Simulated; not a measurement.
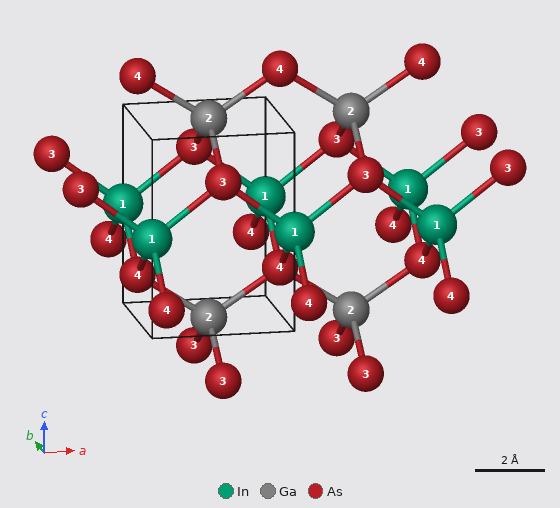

This is a symmetric starting cell of InGaAs₂. A ball-and-stick model of the cell of the calculation, repeated 2 × 1 × 1 with one cell outlined, seen slightly off an axis.

These are results of an electronic-structure code, DFT PBE, scalar-relativistic, plane waves, PAW, not measurements. Settings: plane-wave cutoff 420 eV; k-point mesh 6 × 6 × 6; occupations gaussian; smearing width 0.02 eV; no spin polarisation.

Change: The cell is strained by +4.9 % along c and −1.1 % across it (volume +2.6 %) and the As atoms are displaced by 0.15 Å relative to the cell: As3 0.15 Å along −c. No relaxation follows. The starting cell wasn't computed here and needn't be at equilibrium, so pressure and forces aren't due to the change alone.

> What does the calculation give for the changed structure?

Some distances before and after: As–Ga 2.524 → 2.630 Å, As–In 2.650 → 2.590 Å. The space group stays P-4m2 (No. 115). The pressure is −0.4 GPa (not all of it need come from the change, since the unchanged cell can be under pressure at this level too). The principal stresses (compression positive) are −2.5 GPa along c and 0.7 GPa across it. The largest forces, 1.5 eV/Å, act on As3 and As4; on As3 it points along +c. The forces point straight back along the displacements (cosine −1.00).

Drawn alike, the variant:

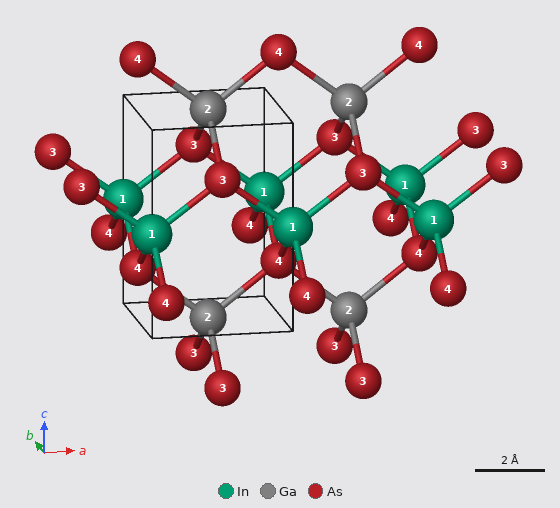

The PBE single point behind this (4 atoms in its input) needed 24 s (wall time) on one thread (processor not recorded). The command was `dft run input.yaml --threads 1 --pin off --max-ram 1331MiB --backend cpu --events-out ev --progress --plain --runs-dir out`. The program was a development build.
